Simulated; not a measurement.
B4N4O: single-point calculation (part 1 of 3)

- system: B4N4O (slab, 9 atoms in the cell)
- method: DFT PBE+D3(BJ), scalar-relativistic, plane waves, PAW, spin-polarised

The structure derives from an entry of the Crystallography Open Database. It belongs to a series of runs on one base structure; here: O lifted by +2.00 A from its best place.

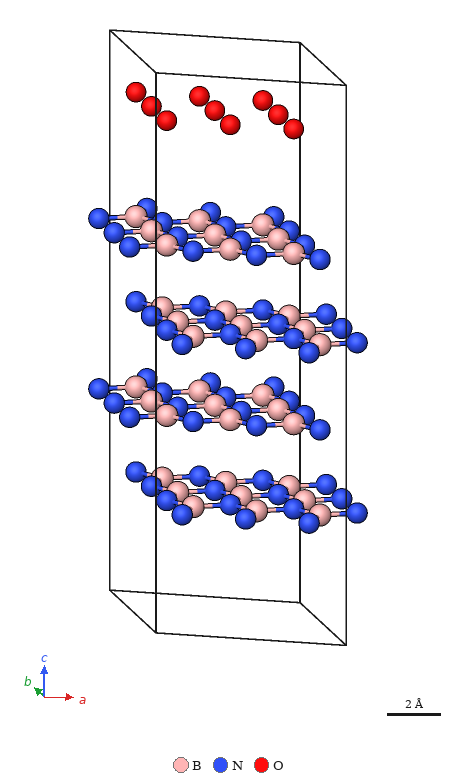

Fig. 1: The input geometry (ball-and-stick view of the 3 × 3 repeat of the cell, with the vacuum cut short, seen slightly off an axis; bonded neighbours outside the cell are drawn too). An atom can appear more than once, as a periodic image.

### The input
```yaml
crystal:
  lattice:
    - [2.5064381127, 0.0, 0.0]
    - [-1.2532190563, 2.1706390786, 0.0]
    - [0.0, 0.0, 28.925271178]
  atoms:
    - { symbol: B, position: [0.6666666667, 0.3333333333, 0.2938606849] }
    - { symbol: "N", position: [0.3333333333, 0.6666666667, 0.2938606849] }
    - { symbol: B, position: [0.3333333333, 0.6666666667, 0.4082389981] }
    - { symbol: "N", position: [0.6666666667, 0.3333333333, 0.4082389981] }
    - { symbol: B, position: [0.6666666667, 0.3333333333, 0.5226173113] }
    - { symbol: "N", position: [0.3333333333, 0.6666666667, 0.5226173113] }
    - { symbol: B, position: [0.3333333333, 0.6666666667, 0.6369956245] }
    - { symbol: "N", position: [0.6666666667, 0.3333333333, 0.6369956245] }
    - { symbol: O, position: [0.3333333333, 0.6666666667, 0.8040600557], spin: 2.0 }
basis:
  ecutwfc: 420
kpoints:
  mp_grid: { grid: [12, 12, 1] }
hamiltonian:
  xc: pbe
  dispersion: d3bj
scf:
  occupations: { method: gaussian, width: 0.05 }
output:
  forces: true
  stress: true
  eigenvalues: true
  populations: true
  write_density: true
  write_potential: true
  elf: true
  volumetric_format: npy
magnetization:
  spin_polarized: true
efield:
  axis: 3
  dipole_correction: true
  ramp_width: 0.04
```

Command:
```bash
dft run input.yaml --threads 2 --pin off --max-ram 5120MiB --backend cpu --events-out ev --progress --plain --runs-dir out
```

### The program's output
```
Engine: dft, aarch64-unknown-linux-gnu
Pseudopotentials: kind: paw
Pseudopotential: B, paw, valence charge 3, recommended cutoff 420 eV (normal), B.paw
Pseudopotential: N, paw, valence charge 5, recommended cutoff 420 eV (normal), N.paw
Pseudopotential: O, paw, valence charge 6, recommended cutoff 420 eV (normal), O.paw
Functional definition: PBE
  parameter kappa = 0.804
  parameter beta = 0.06672455060314922
  exchange = pbe_x(kappa = kappa, mu = beta*pi^2/3)
  correlation = pbe_c(beta = beta)
Crystal: 9 atoms, lattice volume = 157.370 Å³
Basis set: ecut = 420 eV, 3091 PW (Γ), exchange–correlation on 36×36×400 points (8 copies of the dense FFT grid, shifted against one another)
Bands: 29, of which v1, the nominal top of the filled ones, is band 19 counted from 1 (18 counted from 0)
Symmetry: 6 space group operations
k-points: 19 of 144 (time reversal used)
Non-local potential: B, projectors of the file, l = 0: 2, l = 1: 2, l = 2: 1
Non-local potential: N, projectors of the file, l = 0: 2, l = 1: 2, l = 2: 1
Non-local potential: O, projectors of the file, l = 0: 2, l = 1: 2, l = 2: 1
PAW form: soft (Blöchl's): semilocal exchange-correlation on the pseudo side does not see the compensation charge
PAW one-centre angular grid: B, 110 points (default); XC on 64 Gauss nodes
PAW one-centre angular grid: N, 110 points (default); XC on 64 Gauss nodes
PAW one-centre angular grid: O, 110 points (default); XC on 64 Gauss nodes
Starting moments: Σ|m| = 2 μB on 1 of 9 sites
Initial wavefunctions: pseudopotential atomic-orbital guess
Functional: x = pbe(κ = 0.804, μ = 0.2195149727645171), c = pbe(β = 0.06672455060314922)
```

Run time: the PBE+D3(BJ) single point behind this (9 atoms in its input) took 24 s on 2 threads of Arm Neoverse V1, with a peak memory of 0.46 GiB. The host was shared with other jobs. The program was a development build.
